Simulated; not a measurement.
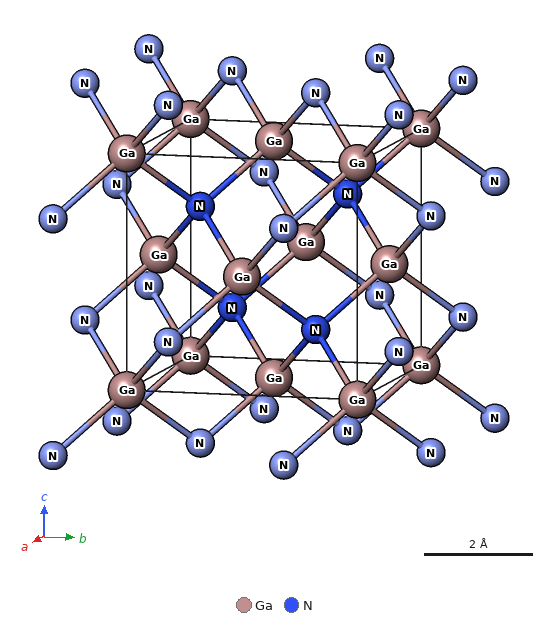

Figure 1. The structure (ball-and-stick view of the cell 4 times as large as that of the calculation, set on its symmetry axes, seen slightly off an axis; neighbours outside the cell are drawn fainter). Near neighbours in the crystal (not all of them lie inside the picture): Ga has 4 N at 1.93 Å; N has 4 Ga at 1.93 Å.

Single-point calculation of GaN

The run: single-point calculation of GaN (F-43m, 2 atoms in the cell). Method and program: DFT, LDA, all-electron LAPW, scalar-relativistic; levels and slopes on a fine mesh, no spin polarisation.

The structure derives from a Materials Project entry.

**What the program printed**
```
LAPW: plane waves up to 10.653 Å⁻¹, error target 1.0e-3 eV per atom; small_component_spin mean_spin; N in spheres of 0.846 Å, 7 of its electrons in bands, Dirac shells []; Ga in spheres of 1.083 Å, 21 of its electrons in bands, Dirac shells [] (how accurate: hamiltonian.pseudopotentials.lapw.basis_error, Limitations)
Engine: dft, x86_64-unknown-linux-gnu
Pseudopotentials: kind: all_electron
Pseudopotential: Ga, LAPW, valence charge 21, lapw/all_electron/scalar/gaussian/Ga, Koelling and Harmon's equation, gaussian nucleus
Pseudopotential: N, LAPW, valence charge 7, lapw/all_electron/scalar/gaussian/N, Koelling and Harmon's equation, gaussian nucleus
Functional definition: SPW92
  exchange = slater_x
  correlation = pw_c
davidson cushion auto → on  (no smearing: the cushion is to keep the highest requested band from converging to the state above it; pin scf.eigensolver.cushion to override)
Crystal: 2 atoms, lattice volume = 22.111 Å³
Basis set: ecut = 432.35427173562937 eV, 459 PW (Γ), exchange–correlation at level 2
Bands: 18, of which v1, the nominal top of the filled ones, is band 14 counted from 1 (13 counted from 0)
Symmetry: 24 space group operations
Space group: F-43m (ITA 216), of the structure as read, at distance tolerance 2.8e-5 Å
k-points: 47 of 1000 (time reversal used)
Non-local potential: Ga, projectors of the file, none
Non-local potential: N, projectors of the file, none
Initial density: superposition of atomic densities (chi_scale 0.1, normalization cell, long waves kept (reshape's long-wave potential 0.00 eV rms))
Initial wavefunctions: plane waves of lowest kinetic energy (no species holds an atomic orbital)
Functional: x = slater, c = lda
iter 1 solved again at ethr=1.85e-2 eV; its pass at ethr=1.00e-1 eV (dr2=5.18e0 eV) is discarded
SCF iter   1: F=—  HF=-54307.238079 eV  |F-HF|=—  |Δ(HF+E_count)|=         —  Δρ=1.38e-1  dr2=5.18e0  ethr=1.85e-2  ⟨swp⟩=2.0  Hψ=5525  notcnv=0
preconditioner: auto → none  [insulator: Δε(μ)=3.470 eV  Ē_g=18.534 eV  n_scr=14 (ndim 8)  ℏωp=33.5 eV  f_vac=0.000  ε∞_Penn≈4.3]
SCF iter   2: F=—  HF=-54305.708919 eV  |F-HF|=—  |Δ(HF+E_count)|=    1.53e0  Δρ=6.04e-2  dr2=6.79e-1  ethr=1.85e-2  ⟨swp⟩=3.0  Hψ=2675  notcnv=0
iter 3 solved again at ethr=1.32e-4 eV; its pass at ethr=2.42e-3 eV (dr2=3.70e-2 eV) is discarded
SCF iter   3: F=—  HF=-54305.208892 eV  |F-HF|=—  |Δ(HF+E_count)|=   5.00e-1  Δρ=1.48e-2  dr2=3.70e-2  ethr=1.32e-4  ⟨swp⟩=2.0  Hψ=4612  notcnv=0
SCF iter   4: F=—  HF=-54305.196645 eV  |F-HF|=—  |Δ(HF+E_count)|=         —  Δρ=2.44e-3  dr2=1.29e-3  ethr=1.32e-4  ⟨swp⟩=2.0  Hψ=2538  notcnv=0
the basis was enlarged: its passes take 132.6 KiB over the memory plan, 1 of 1 planned eigensolver slots
SCF iter   5: F=—  HF=-54305.191622 eV  |F-HF|=—  |Δ(HF+E_count)|=   5.02e-3  Δρ=4.35e-4  dr2=4.33e-5  ethr=4.60e-6  ⟨swp⟩=3.0  Hψ=2797  notcnv=0
SCF iter   6: F=—  HF=-54305.191552 eV  |F-HF|=—  |Δ(HF+E_count)|=   7.05e-5  Δρ=1.63e-4  dr2=2.14e-6  ethr=1.55e-7  ⟨swp⟩=3.0  Hψ=2687  notcnv=0
SCF iter   7: F=—  HF=-54305.191552 eV  |F-HF|=—  |Δ(HF+E_count)|=   1.86e-7  Δρ=1.69e-5  dr2=2.48e-8  ethr=7.65e-9  ⟨swp⟩=2.7  Hψ=2578  notcnv=0
SCF iter   8: F=—  HF=-54305.191552 eV  |F-HF|=—  |Δ(HF+E_count)|=   2.33e-9  Δρ=1.08e-6  dr2=1.31e-10  ethr=8.85e-11  ⟨swp⟩=2.9  Hψ=2656  notcnv=0
SCF iter   9: F=-54305.191552 eV  HF=-54305.191552 eV  |F-HF|=5.09e-11  |Δ(HF+E_count)|=  1.46e-10  Δρ=4.72e-8  dr2=2.88e-13  ethr=4.32e-12 (applied; sched 1.00e-12)  ⟨swp⟩=2.0  Hψ=2538  notcnv=0
SCF 1 converged in 9 iterations: F = -54305.191552 eV  dr2 = 2.88e-13
```

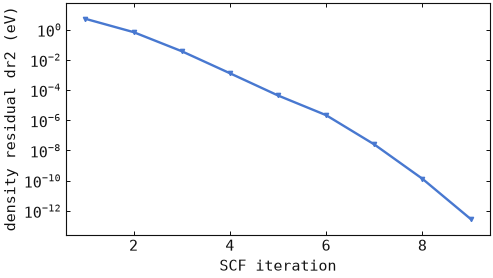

Figure 2. Convergence of the self-consistent field: density residual dr2 against the SCF iteration. The residual falls at every step.

```
NSCF: frozen V_eff on 145 k-points
SCF converged after 9 iterations
Free energy (F): -54305.191552 eV
Harris-Foulkes:  -54305.191552 eV  (|F-HF|=5.09e-11)
Internal energy: -54305.191552 eV  (E = F + TS)
E sigma→0 (E₀):  -54305.191552 eV
Fermi energy:    11.637199 eV
--- Per-component energies (eV) ---
  E_band       = -1435.701472
  E_kinetic    = 55316.128811
  E_xc         = -2161.283182
  E_electrostatic = -107460.037180  (all electrons and nuclei)
  E_smearing   = -0.000000  (= −TS)
  E_closure    = 0.000000  (closes the sum)
  E_atoms      = -54291.222376  (free atoms, spherical and without spin; not in F)
  Σ components = -54305.191552   (vs F -54305.191552, Δ=0.00e0)
  Basis errors (estimates in eV, not in F): energy 4.5e-4 per atom: plane waves 4.2e-4 (2.5e-4 summed), levels above the bands 0.0e0, relativity 6.6e-9, radial functions 3.1e-5, core shells 1.3e-9; eigenvalues (radial functions only) 1.1e-5; not estimated: angular momenta, meshes, grids; target (lapw.basis_error) 1.0e-3; muffin-tin radii N 0.846 Å, Ga 1.083 Å
--- Forces (eV/Å), atoms counted from 1 ---
  atom   1  Ga     0.00000000    -0.00000000     0.00000000
  atom   2  N     -0.00000000    -0.00000000    -0.00000000
  max |Σ_I F_I| component: 1.85e-17 eV/Å
--- Stress (GPa, compression-positive) ---
        0.201200       0.000000       0.000000
        0.000000       0.201200       0.000000
        0.000000       0.000000       0.201200
  P = ⅓ Tr σ = 0.2012 GPa (2.012 kbar)
--- Band table (eV; the first three rows and the last of 47) ---
  k-point 0: bands = ["-360.1019", "-129.5320", "-80.7669", "-80.7669", "-80.7669", "-4.4729", "-1.9875", "-1.9875", "-1.9875", "-1.6360", "-1.6360", "11.6372", "11.6372", "11.6372", "13.5993", "21.9672", "21.9672", "21.9672"]
  k-point 1: bands = ["-360.1019", "-129.5319", "-80.7671", "-80.7670", "-80.7670", "-4.3149", "-1.9593", "-1.9593", "-1.9532", "-1.6475", "-1.6280", "10.5822", "11.3022", "11.3022", "14.6743", "21.1227", "22.3064", "22.3064"]
  k-point 2: bands = ["-360.1019", "-129.5319", "-80.7675", "-80.7672", "-80.7672", "-3.9268", "-1.8820", "-1.8820", "-1.8385", "-1.6142", "-1.6069", "9.0004", "10.5092", "10.5092", "16.0176", "19.6289", "23.1729", "23.1729"]
  k-point 46: bands = ["-360.1019", "-129.5318", "-80.7683", "-80.7681", "-80.7676", "-3.3484", "-1.8429", "-1.7883", "-1.6434", "-1.6198", "0.4578", "5.6115", "7.4513", "8.5539", "17.9255", "19.8707", "21.6937", "23.3778"]
--- Fermi surface from the table of eigenstates not read: on its mesh, or on one of the eight of every second point, the electrons fill whole bands (an insulator's do; a metal wants a denser output.eigenstates.nscf_kmesh) ---
```

The run was set up as follows.

**The input**
```yaml
crystal:
  lattice:
    - [2.22770449915, 2.22770449915, 0.0]
    - [-2.22770449915, 2.22770449915, 0.0]
    - [0.0, 2.22770449915, 2.22770449915]
  atoms:
    - { symbol: Ga, position: [0.0, 0.0, 0.0] }
    - { symbol: "N", position: [0.25, 0.75, 0.5] }
kpoints:
  mp_grid: { grid: [10, 10, 10] }
scf:
  occupations: { method: fixed }
hamiltonian:
  xc: lda
  pseudopotentials: { kind: all_electron, lapw: { basis_error: 0.001 } }
output:
  forces: true
  stress: true
  eigenvalues: true
  eigenstates:
    nscf_kmesh: { grid: [16, 16, 16] }
    de_dk: true
    e_range: [-9, 11.95503389981]
checkpoint:
  write: ck
  write_wavefunctions: false
```

Command:
```bash
dft run input.yaml --threads 1 --pin off --max-ram 3072MiB --backend cpu --events-out ev --progress --plain --runs-dir out
```

**Summary**

| quantity | value |
| --- | --- |
| outcome | converged |
| space group (tolerance 0.01 Å) | F-43m (216) |
| electrons in bands | 28 |
| free energy | −54305.1916 eV |
| Fermi energy | 11.637 eV |
| gap on the k-point mesh | 1.96 eV |
| pressure | 0.20 GPa |
| largest force (length of the vector) | under 0.001 eV/Å |
| hardware | 1 thread of Intel Xeon (Sapphire Rapids), 64 GiB of memory available, shared host |
| wall time | 37 s |
| peak memory | 0.35 GiB |
